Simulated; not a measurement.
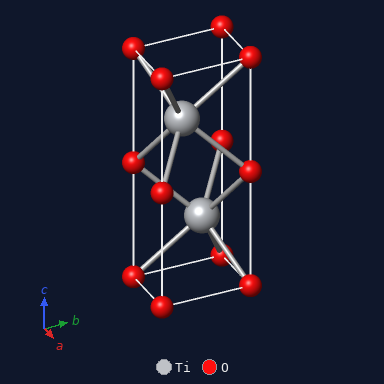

System: TiO, space group P6_3/mmc (No. 194). The picture shows the conventional cell.

Starting cell:
```
CELL_PARAMETERS angstrom
2.81877 0.00000 0.00000
-1.40938 2.44113 0.00000
0.00000 0.00000 5.45627
ATOMIC_POSITIONS crystal
Ti 0.33333 0.66667 0.25000
Ti 0.66667 0.33333 0.75000
O 0.00000 0.00000 0.00000
O 0.00000 0.00000 0.50000
```

Method: third-order Birch-Murnaghan fit to density functional energies at scaled volumes of the given relaxed cell, shape and atoms relaxed at each volume (as far as symmetry leaves them free); energies count from the fitted minimum; plane waves with PAW datasets, Γ-centred k mesh. Level: PBEsol, no spin polarisation.

```tsv
setting	value
wave cutoff	420 eV
k mesh	18×18×8
occupations	Gaussian
smearing width	0.1 eV
```

Predict the energy above the minimum and pressure against volume. The volume takes the values 8.823, 9.105, 9.386, 9.668, 9.949 Å³/atom.

A third-order Birch–Murnaghan fit gives V0 = 9.39 Å³/atom, B0 = 253 GPa and B′ = 4.4. The energy above the minimum is 29.8 meV/atom at volume 8.823 Å³/atom and 24.0 meV/atom at 9.949 Å³/atom; the lowest computed point is at volume 9.386 Å³/atom (0.0 meV/atom), and no other minimum shows. The pressure falls from 17.90 GPa at volume 8.823 Å³/atom to −12.98 GPa at 9.949 Å³/atom, and changes sign near 9.39 Å³/atom. The solid is metallic at every point.

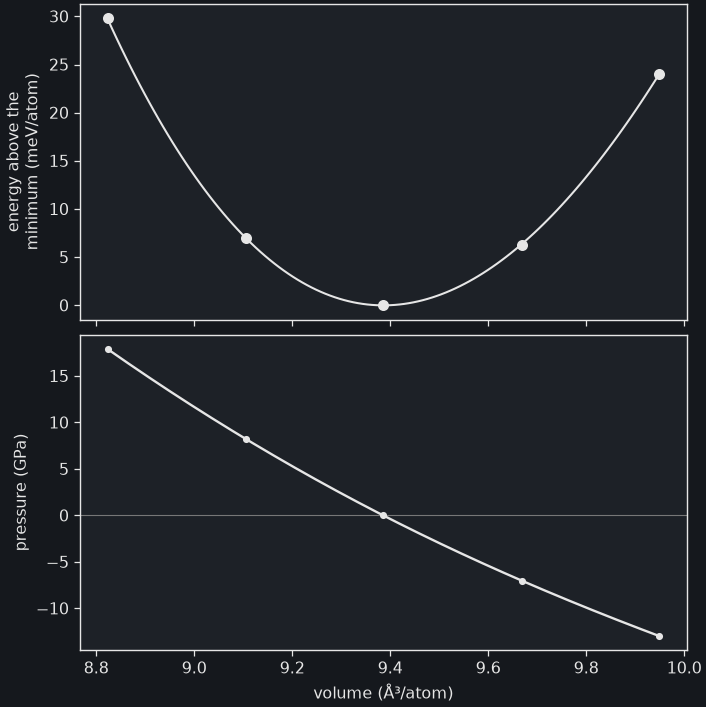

Keep in mind: no spin polarisation, a magnetic state may lie lower.

Wall-clock times with 4 atoms in the input, where recorded: PBEsol fixed-volume relaxation (4 runs), 8.7 to 13 s each; PBEsol cell relaxation, 16 s. They ran on one thread of Intel Xeon 6975P-C (Granite Rapids). Launch command: `dft run input.yaml --threads 1 --pin off --max-ram 2560MiB --backend cpu --events-out ev --progress --plain --runs-dir out`. The times give a sense of scale, and aren't a controlled comparison. The hosts were shared, and the program was a development build.
